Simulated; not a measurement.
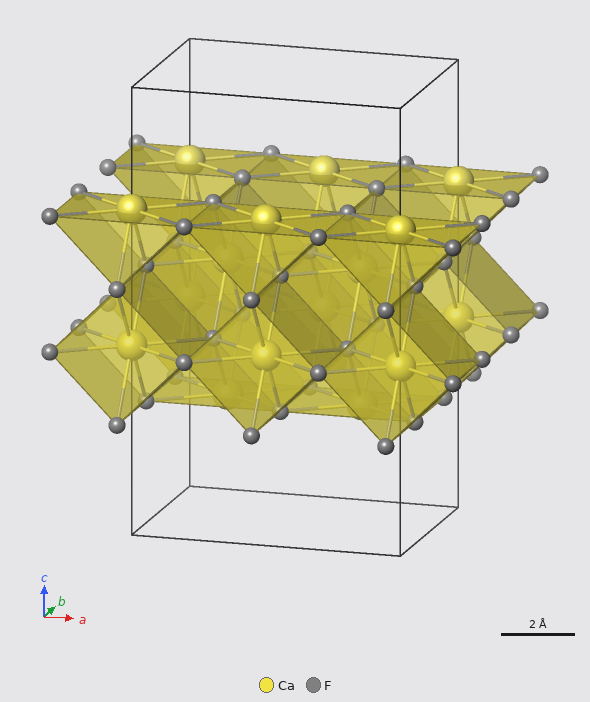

Figure 1. The structure as given in the input (polyhedral view of the cell of the calculation, with the vacuum cut short, seen slightly off an axis; polyhedra are completed across the faces of the cell). An atom can appear more than once, as a periodic image.

# Geometry relaxation, with input and output: CaF₂ (part 1 of 3)

CaF₂ (slab, 24 atoms in the cell), computed with DFT PBE, scalar-relativistic, plane waves, PAW, no spin polarisation.

The structure derives from an entry of the Crystallography Open Database. The input holds or restrains some coordinates. It belongs to a series of runs on one base structure; here: clean slab, lower planes held.

The program's output
```
Engine: dft, x86_64-unknown-linux-gnu
Pseudopotentials: kind: paw
Pseudopotential: Ca, paw, valence charge 10, recommended cutoff 420 eV (normal), Ca.paw
Pseudopotential: F, paw, valence charge 7, recommended cutoff 420 eV (normal), F.paw
Functional definition: PBE
  parameter kappa = 0.804
  parameter beta = 0.06672455060314922
  exchange = pbe_x(kappa = kappa, mu = beta*pi^2/3)
  correlation = pbe_c(beta = beta)
Crystal: 24 atoms, lattice volume = 938.065 Å³
Basis set: ecut = 420 eV, 18317 PW (Γ), exchange–correlation on 108×80×300 points (8 copies of the dense FFT grid, shifted against one another)
Bands: 120, of which v1, the nominal top of the filled ones, is band 96 counted from 1 (95 counted from 0)
Symmetry: 8 space group operations
k-points: 4 of 6
Non-local potential: Ca, projectors of the file, l = 0: 3, l = 1: 2, l = 2: 2
Non-local potential: F, projectors of the file, l = 0: 2, l = 1: 2, l = 2: 1
PAW form: soft (Blöchl's): semilocal exchange-correlation on the pseudo side does not see the compensation charge
PAW one-centre angular grid: Ca, 110 points (default); XC on 64 Gauss nodes
PAW one-centre angular grid: F, 110 points (default); XC on 64 Gauss nodes
Initial density: superposition of atomic densities (neutral atoms: chi_scale 0, normalization atom), corrected by the library's trained network
Initial wavefunctions: pseudopotential atomic-orbital guess
Functional: x = pbe(κ = 0.804, μ = 0.2195149727645171), c = pbe(β = 0.06672455060314922)
SCF iter   1: F=—  HF=-27514.610128 eV  |F-HF|=—  |Δ(HF+E_count)|=         —  Δρ=9.57e-4  dr2=1.17e-2  ethr=1.77e-3  p=0.000 e·Å  D=9.59e-14 V/Å  ΔV_dip=-0.00 eV  dr2_dipole=6.37e-9  V_vac-E_F(+/−)=3.54/3.54 eV  ⟨swp⟩=8.5  Hψ=2235  notcnv=0  defer=28
efield: sawtooth ramp at fractional position 0.9800 (placed from the atoms, in the widest stretch of the axis that holds none; the zero of the levels goes with the place), width 0.0400; the density the first Hamiltonian is built on has a dipole p = 0.000 e·Å; the dipole correction subtracts the counter field D = 9.59e-14 V/Å, which shifts the + side's vacuum level by -0.00 eV against the − side's; the planar-averaged density in the ramp window peaks in size at 1.2e-6 e/Å³
preconditioner: auto → Resta (q_TF=auto, 2.094 Å⁻¹)  ε∞=1.9  [insulator: Δε(μ)=4.947 eV  Ē_g=16.737 eV  σ=0.050 eV  W_gap=1.00  n_scr=148 (ndim 8)  ℏωp=16.1 eV  f_vac=0.624  D(μ)=0.00/eV (n_scr^D=0)  ε∞_Penn≈1.9  vacuum switching on, ρ_ref=2.0e-2 e/Å³]
SCF iter   2: F=—  HF=-27514.618464 eV  |F-HF|=—  |Δ(HF+E_count)|=   8.34e-3  Δρ=7.64e-4  dr2=3.57e-3  ethr=6.12e-6  p=-0.000 e·Å  D=-1.31e-5 V/Å  ΔV_dip=0.00 eV  dr2_dipole=2.91e-9  V_vac-E_F(+/−)=3.48/3.48 eV  ⟨swp⟩=2.0  Hψ=924  notcnv=0  defer=75
SCF iter   3: F=—  HF=-27514.618688 eV  |F-HF|=—  |Δ(HF+E_count)|=   2.24e-4  Δρ=1.84e-4  dr2=3.08e-4  ethr=1.86e-6  p=-0.000 e·Å  D=-6.56e-6 V/Å  ΔV_dip=0.00 eV  dr2_dipole=6.73e-10  V_vac-E_F(+/−)=3.48/3.48 eV  ⟨swp⟩=2.0  Hψ=727  notcnv=0  defer=75
SCF iter   4: F=—  HF=-27514.619457 eV  |F-HF|=—  |Δ(HF+E_count)|=   7.69e-4  Δρ=7.30e-5  dr2=4.28e-5  ethr=1.60e-7  p=0.000 e·Å  D=9.66e-7 V/Å  ΔV_dip=-0.00 eV  dr2_dipole=1.53e-11  V_vac-E_F(+/−)=3.46/3.46 eV  ⟨swp⟩=2.0  Hψ=711  notcnv=0  defer=75
iter 5 did not close the SCF: its close was put off for the readings that it lacked (scf_convergence_deferred on its scf_iter line)
SCF iter   5: F=-27514.619550 eV  HF=-27514.619550 eV  |F-HF|=1.88e-7  |Δ(HF+E_count)|=   9.33e-5  Δρ=2.33e-5  dr2=3.64e-6  ethr=2.23e-8  p=0.000 e·Å  D=5.05e-7 V/Å  ΔV_dip=-0.00 eV  dr2_dipole=2.78e-12  V_vac-E_F(+/−)=3.45/3.45 eV  ⟨swp⟩=2.0  Hψ=667  notcnv=0  defer=76
SCF iter   6: F=-27514.619551 eV  HF=-27514.619551 eV  |F-HF|=5.63e-8  |Δ(HF+E_count)|=   1.32e-6  Δρ=9.26e-6  dr2=4.54e-7  ethr=1.89e-9  p=0.000 e·Å  D=1.40e-7 V/Å  ΔV_dip=-0.00 eV  dr2_dipole=1.43e-13  V_vac-E_F(+/−)=3.45/3.45 eV  ⟨swp⟩=22.0  Hψ=4715  notcnv=0
SCF 1 converged in 6 iterations: F = -27514.619551 eV  dr2 = 4.54e-7
  greatest PAW one-centre occupation: 0.995 electrons in one spin orbital (limit 2), on the Ca atom at site 13 (counted from 0), in its partial waves of l = 0
relax step   1: F+E_penalty+E_count = -27514.61955144 eV  Δ(F+E_penalty+E_count) = +0.000e0 eV  max|allowed force component| = 1.320e0 eV/Å  Δτ_max = 0.0000 Å  (6 SCF iters, dr2 threshold 2.25e-5 eV, accepted)
Initial density: handed on by an earlier stage of this run
Initial wavefunctions: those handed on with the density
iter 1 solved again at ethr=1.92e-4 eV; its pass at ethr=3.10e-3 eV (dr2=3.68e-1 eV) is discarded
SCF iter   1: F=—  HF=-27515.011272 eV  |F-HF|=—  |Δ(HF+E_count)|=         —  Δρ=4.20e-3  dr2=3.67e-1  ethr=1.92e-4  p=0.000 e·Å  D=6.24e-8 V/Å  ΔV_dip=-0.00 eV  dr2_dipole=1.99e-2  V_vac-E_F(+/−)=3.42/3.42 eV  ⟨swp⟩=1.0  Hψ=1968  notcnv=0  defer=59
efield: sawtooth ramp at fractional position 0.9800 (handed on by an earlier solve), width 0.0400; the density the first Hamiltonian is built on has a dipole p = 0.000 e·Å; the dipole correction subtracts the counter field D = 6.24e-8 V/Å, which shifts the + side's vacuum level by -0.00 eV against the − side's; the planar-averaged density in the ramp window peaks in size at 6.0e-7 e/Å³
preconditioner: auto → Resta (q_TF=auto, 2.094 Å⁻¹)  ε∞=1.9  [insulator: Δε(μ)=4.979 eV  Ē_g=16.890 eV  σ=0.050 eV  W_gap=1.00  n_scr=148 (ndim 8)  ℏωp=16.1 eV  f_vac=0.626  D(μ)=0.00/eV (n_scr^D=0)  ε∞_Penn≈1.9  vacuum switching on, ρ_ref=2.1e-2 e/Å³]
SCF iter   2: F=—  HF=-27514.899636 eV  |F-HF|=—  |Δ(HF+E_count)|=   1.12e-1  Δρ=2.04e-3  dr2=6.30e-2  ethr=1.91e-4  p=-0.163 e·Å  D=-3.15e-2 V/Å  ΔV_dip=0.69 eV  dr2_dipole=2.89e-3  V_vac-E_F(+/−)=4.03/3.34 eV  ⟨swp⟩=3.2  Hψ=801  notcnv=0  defer=59
SCF iter   3: F=—  HF=-27514.899804 eV  |F-HF|=—  |Δ(HF+E_count)|=   1.68e-4  Δρ=1.19e-3  dr2=8.61e-3  ethr=3.28e-5  p=-0.271 e·Å  D=-5.22e-2 V/Å  ΔV_dip=1.14 eV  dr2_dipole=1.36e-4  V_vac-E_F(+/−)=4.47/3.33 eV  ⟨swp⟩=3.2  Hψ=887  notcnv=0  defer=69
SCF iter   4: F=—  HF=-27514.899210 eV  |F-HF|=—  |Δ(HF+E_count)|=   5.94e-4  Δρ=3.90e-4  dr2=1.07e-3  ethr=4.49e-6  p=-0.288 e·Å  D=-5.55e-2 V/Å  ΔV_dip=1.21 eV  dr2_dipole=4.31e-6  V_vac-E_F(+/−)=4.51/3.30 eV  ⟨swp⟩=2.2  Hψ=826  notcnv=0  defer=69
SCF iter   5: F=-27514.899250 eV  HF=-27514.899254 eV  |F-HF|=3.47e-6  |Δ(HF+E_count)|=   4.38e-5  Δρ=8.24e-5  dr2=5.40e-5  ethr=5.21e-8  p=-0.296 e·Å  D=-5.70e-2 V/Å  ΔV_dip=1.25 eV  dr2_dipole=1.90e-9  V_vac-E_F(+/−)=4.55/3.31 eV  ⟨swp⟩=26.0  Hψ=5676  notcnv=0
SCF 2 converged in 5 iterations: F = -27514.899250 eV  dr2 = 5.40e-5
  greatest PAW one-centre occupation: 0.995 electrons in one spin orbital (limit 2), on the Ca atom at site 7 (counted from 0), in its partial waves of l = 0
relax step   2: F+E_penalty+E_count = -27514.89925018 eV  Δ(F+E_penalty+E_count) = -2.797e-1 eV  max|allowed force component| = 3.705e-1 eV/Å  Δτ_max = 0.1977 Å  (5 SCF iters, dr2 threshold 1.00e-4 eV, accepted)
SCF iter   1: F=—  HF=-27514.984776 eV  |F-HF|=—  |Δ(HF+E_count)|=         —  Δρ=1.46e-3  dr2=5.02e-2  ethr=1.62e-4  p=-0.296 e·Å  D=-5.70e-2 V/Å  ΔV_dip=1.25 eV  dr2_dipole=3.58e-3  V_vac-E_F(+/−)=4.59/3.34 eV  ⟨swp⟩=4.8  Hψ=1017  notcnv=0  defer=71
efield: sawtooth ramp at fractional position 0.9800 (handed on by an earlier solve), width 0.0400; the density the first Hamiltonian is built on has a dipole p = -0.296 e·Å; the dipole correction subtracts the counter field D = -5.70e-2 V/Å, which shifts the + side's vacuum level by +1.25 eV against the − side's; the planar-averaged density in the ramp window peaks in size at 2.7e-7 e/Å³
preconditioner: auto → Resta (q_TF=auto, 2.094 Å⁻¹)  ε∞=1.9  [insulator: Δε(μ)=4.824 eV  Ē_g=17.007 eV  σ=0.050 eV  W_gap=1.00  n_scr=148 (ndim 8)  ℏωp=16.1 eV  f_vac=0.626  D(μ)=0.00/eV (n_scr^D=0)  ε∞_Penn≈1.9  vacuum switching on, ρ_ref=2.1e-2 e/Å³]
SCF iter   2: F=—  HF=-27514.965415 eV  |F-HF|=—  |Δ(HF+E_count)|=   1.94e-2  Δρ=6.44e-4  dr2=7.43e-3  ethr=2.61e-5  p=-0.232 e·Å  D=-4.47e-2 V/Å  ΔV_dip=0.98 eV  dr2_dipole=4.49e-4  V_vac-E_F(+/−)=4.36/3.39 eV  ⟨swp⟩=2.0  Hψ=696  notcnv=0  defer=71
SCF iter   3: F=—  HF=-27514.961691 eV  |F-HF|=—  |Δ(HF+E_count)|=   3.72e-3  Δρ=2.69e-4  dr2=4.37e-4  ethr=3.87e-6  p=-0.195 e·Å  D=-3.76e-2 V/Å  ΔV_dip=0.82 eV  dr2_dipole=6.92e-6  V_vac-E_F(+/−)=4.23/3.41 eV  ⟨swp⟩=2.0  Hψ=682  notcnv=0  defer=71
SCF iter   4: F=—  HF=-27514.961613 eV  |F-HF|=—  |Δ(HF+E_count)|=   7.80e-5  Δρ=1.21e-4  dr2=8.05e-5  ethr=2.28e-7  p=-0.191 e·Å  D=-3.68e-2 V/Å  ΔV_dip=0.80 eV  dr2_dipole=2.35e-7  V_vac-E_F(+/−)=4.22/3.41 eV  ⟨swp⟩=2.0  Hψ=791  notcnv=0  defer=71
iter 5 did not close the SCF: its close was put off until two iterations running show no level that it waits for move by more than its bar (scf_convergence_deferred on its scf_iter line)
SCF iter   5: F=-27514.961602 eV  HF=-27514.961601 eV  |F-HF|=3.43e-7  |Δ(HF+E_count)|=   1.14e-5  Δρ=2.52e-5  dr2=3.93e-6  ethr=4.47e-9  p=-0.190 e·Å  D=-3.66e-2 V/Å  ΔV_dip=0.80 eV  dr2_dipole=5.54e-10  V_vac-E_F(+/−)=4.21/3.41 eV  ⟨swp⟩=22.0  Hψ=4827  notcnv=0
iter 6 did not close the SCF: its close was put off until two iterations running show no level that it waits for move by more than its bar (scf_convergence_deferred on its scf_iter line)
SCF iter   6: F=-27514.961602 eV  HF=-27514.961602 eV  |F-HF|=5.66e-8  |Δ(HF+E_count)|=   8.19e-7  Δρ=6.07e-6  dr2=1.90e-7  ethr=2.05e-9  p=-0.189 e·Å  D=-3.65e-2 V/Å  ΔV_dip=0.80 eV  dr2_dipole=6.72e-13  V_vac-E_F(+/−)=4.21/3.41 eV  ⟨swp⟩=12.8  Hψ=3826  notcnv=0
SCF iter   7: F=-27514.961602 eV  HF=-27514.961602 eV  |F-HF|=4.66e-8  |Δ(HF+E_count)|=   1.08e-7  Δρ=3.38e-6  dr2=6.54e-8  ethr=9.90e-11  p=-0.189 e·Å  D=-3.65e-2 V/Å  ΔV_dip=0.80 eV  dr2_dipole=7.30e-13  V_vac-E_F(+/−)=4.21/3.41 eV  ⟨swp⟩=7.5  Hψ=3173  notcnv=0
SCF 3 converged in 7 iterations: F = -27514.961602 eV  dr2 = 6.54e-8
relax step   3: F+E_penalty+E_count = -27514.96160224 eV  Δ(F+E_penalty+E_count) = -6.235e-2 eV  max|allowed force component| = 1.250e-1 eV/Å  Δτ_max = 0.0410 Å  (7 SCF iters, dr2 threshold 8.58e-6 eV, accepted)
SCF iter   1: F=—  HF=-27514.969584 eV  |F-HF|=—  |Δ(HF+E_count)|=         —  Δρ=6.00e-4  dr2=4.83e-3  ethr=5.92e-5  p=-0.189 e·Å  D=-3.65e-2 V/Å  ΔV_dip=0.80 eV  dr2_dipole=4.37e-4  V_vac-E_F(+/−)=4.22/3.42 eV  ⟨swp⟩=3.0  Hψ=930  notcnv=0  defer=77
efield: sawtooth ramp at fractional position 0.9800 (handed on by an earlier solve), width 0.0400; the density the first Hamiltonian is built on has a dipole p = -0.189 e·Å; the dipole correction subtracts the counter field D = -3.65e-2 V/Å, which shifts the + side's vacuum level by +0.80 eV against the − side's; the planar-averaged density in the ramp window peaks in size at 2.6e-7 e/Å³
preconditioner: auto → Resta (q_TF=auto, 2.094 Å⁻¹)  ε∞=1.9  [insulator: Δε(μ)=4.981 eV  Ē_g=16.957 eV  σ=0.050 eV  W_gap=1.00  n_scr=148 (ndim 8)  ℏωp=16.1 eV  f_vac=0.626  D(μ)=0.00/eV (n_scr^D=0)  ε∞_Penn≈1.9  vacuum switching on, ρ_ref=2.1e-2 e/Å³]
SCF iter   2: F=—  HF=-27514.967969 eV  |F-HF|=—  |Δ(HF+E_count)|=   1.61e-3  Δρ=3.20e-4  dr2=1.04e-3  ethr=2.51e-6  p=-0.168 e·Å  D=-3.25e-2 V/Å  ΔV_dip=0.71 eV  dr2_dipole=6.17e-5  V_vac-E_F(+/−)=4.14/3.43 eV  ⟨swp⟩=2.2  Hψ=751  notcnv=0  defer=74
SCF iter   3: F=—  HF=-27514.967014 eV  |F-HF|=—  |Δ(HF+E_count)|=   9.55e-4  Δρ=1.54e-4  dr2=1.31e-4  ethr=5.40e-7  p=-0.155 e·Å  D=-2.99e-2 V/Å  ΔV_dip=0.65 eV  dr2_dipole=1.15e-6  V_vac-E_F(+/−)=4.08/3.43 eV  ⟨swp⟩=2.0  Hψ=749  notcnv=0  defer=74
SCF iter   4: F=—  HF=-27514.966989 eV  |F-HF|=—  |Δ(HF+E_count)|=   2.47e-5  Δρ=5.56e-5  dr2=1.70e-5  ethr=6.84e-8  p=-0.154 e·Å  D=-2.97e-2 V/Å  ΔV_dip=0.65 eV  dr2_dipole=1.29e-9  V_vac-E_F(+/−)=4.07/3.43 eV  ⟨swp⟩=2.0  Hψ=757  notcnv=0  defer=74
iter 5 did not close the SCF: its close was put off until two iterations running show no level that it waits for move by more than its bar (scf_convergence_deferred on its scf_iter line)
SCF iter   5: F=-27514.966989 eV  HF=-27514.966989 eV  |F-HF|=9.00e-8  |Δ(HF+E_count)|=   2.17e-7  Δρ=1.08e-5  dr2=8.47e-7  ethr=6.41e-10  p=-0.154 e·Å  D=-2.96e-2 V/Å  ΔV_dip=0.65 eV  dr2_dipole=2.00e-8  V_vac-E_F(+/−)=4.07/3.43 eV  ⟨swp⟩=19.8  Hψ=4374  notcnv=0
SCF iter   6: F=-27514.966989 eV  HF=-27514.966989 eV  |F-HF|=9.94e-9  |Δ(HF+E_count)|=   2.91e-7  Δρ=2.60e-6  dr2=4.30e-8  ethr=4.41e-10  p=-0.154 e·Å  D=-2.96e-2 V/Å  ΔV_dip=0.65 eV  dr2_dipole=4.99e-10  V_vac-E_F(+/−)=4.07/3.43 eV  ⟨swp⟩=8.0  Hψ=3376  notcnv=0
SCF 4 converged in 6 iterations: F = -27514.966989 eV  dr2 = 4.30e-8
relax step   4: F+E_penalty+E_count = -27514.96698947 eV  Δ(F+E_penalty+E_count) = -5.387e-3 eV  max|allowed force component| = 7.160e-2 eV/Å  Δτ_max = 0.0284 Å  (6 SCF iters, dr2 threshold 1.23e-6 eV, accepted)
SCF iter   1: F=—  HF=-27514.968405 eV  |F-HF|=—  |Δ(HF+E_count)|=         —  Δρ=3.38e-4  dr2=2.52e-3  ethr=8.86e-6  p=-0.154 e·Å  D=-2.96e-2 V/Å  ΔV_dip=0.65 eV  dr2_dipole=4.82e-4  V_vac-E_F(+/−)=4.07/3.43 eV  ⟨swp⟩=3.5  Hψ=1128  notcnv=0  defer=76
efield: sawtooth ramp at fractional position 0.9800 (handed on by an earlier solve), width 0.0400; the density the first Hamiltonian is built on has a dipole p = -0.154 e·Å; the dipole correction subtracts the counter field D = -2.96e-2 V/Å, which shifts the + side's vacuum level by +0.65 eV against the − side's; the planar-averaged density in the ramp window peaks in size at 3.1e-7 e/Å³
preconditioner: auto → Resta (q_TF=auto, 2.094 Å⁻¹)  ε∞=1.9  [insulator: Δε(μ)=4.981 eV  Ē_g=16.980 eV  σ=0.050 eV  W_gap=1.00  n_scr=148 (ndim 8)  ℏωp=16.1 eV  f_vac=0.627  D(μ)=0.00/eV (n_scr^D=0)  ε∞_Penn≈1.9  vacuum switching on, ρ_ref=2.1e-2 e/Å³]
SCF iter   2: F=—  HF=-27514.967857 eV  |F-HF|=—  |Δ(HF+E_count)|=   5.48e-4  Δρ=1.96e-4  dr2=4.71e-4  ethr=1.31e-6  p=-0.175 e·Å  D=-3.38e-2 V/Å  ΔV_dip=0.74 eV  dr2_dipole=6.33e-5  V_vac-E_F(+/−)=4.16/3.43 eV  ⟨swp⟩=2.0  Hψ=767  notcnv=0  defer=76
SCF iter   3: F=—  HF=-27514.967827 eV  |F-HF|=—  |Δ(HF+E_count)|=   3.02e-5  Δρ=1.09e-4  dr2=7.11e-5  ethr=2.45e-7  p=-0.188 e·Å  D=-3.63e-2 V/Å  ΔV_dip=0.79 eV  dr2_dipole=1.27e-6  V_vac-E_F(+/−)=4.22/3.42 eV  ⟨swp⟩=2.0  Hψ=730  notcnv=0  defer=76
SCF iter   4: F=—  HF=-27514.967167 eV  |F-HF|=—  |Δ(HF+E_count)|=   6.60e-4  Δρ=4.46e-5  dr2=1.15e-5  ethr=3.70e-8  p=-0.190 e·Å  D=-3.66e-2 V/Å  ΔV_dip=0.80 eV  dr2_dipole=1.21e-8  V_vac-E_F(+/−)=4.22/3.42 eV  ⟨swp⟩=2.0  Hψ=817  notcnv=0  defer=76
SCF iter   5: F=—  HF=-27514.967166 eV  |F-HF|=—  |Δ(HF+E_count)|=   7.35e-7  Δρ=9.38e-6  dr2=5.90e-7  ethr=5.98e-9  p=-0.190 e·Å  D=-3.67e-2 V/Å  ΔV_dip=0.80 eV  dr2_dipole=4.72e-9  V_vac-E_F(+/−)=4.22/3.42 eV  ⟨swp⟩=2.0  Hψ=724  notcnv=0  defer=76
SCF iter   6: F=-27514.967167 eV  HF=-27514.967167 eV  |F-HF|=9.96e-9  |Δ(HF+E_count)|=   1.54e-7  Δρ=2.74e-6  dr2=4.55e-8  ethr=5.21e-11  p=-0.190 e·Å  D=-3.67e-2 V/Å  ΔV_dip=0.80 eV  dr2_dipole=3.77e-10  V_vac-E_F(+/−)=4.22/3.42 eV  ⟨swp⟩=20.2  Hψ=3962  notcnv=0
SCF 5 converged in 6 iterations: F = -27514.967167 eV  dr2 = 4.55e-8
relax step   5: F+E_penalty+E_count = -27514.96716657 eV  Δ(F+E_penalty+E_count) = -1.771e-4 eV  max|allowed force component| = 6.995e-2 eV/Å  Δτ_max = 0.0138 Å  (6 SCF iters, accepted)
```

Cost: a run of the PBE relaxation behind this (24 atoms in its input) took 30 s of wall time on 4 threads of AMD EPYC 9R45 (Zen 5), with a peak memory of 1.9 GiB. Command: `dft run input.yaml --threads 4 --pin off --max-ram 12288MiB --backend cpu --events-out ev --progress --plain --runs-dir out`. The host was shared with other jobs. The program was a development build.
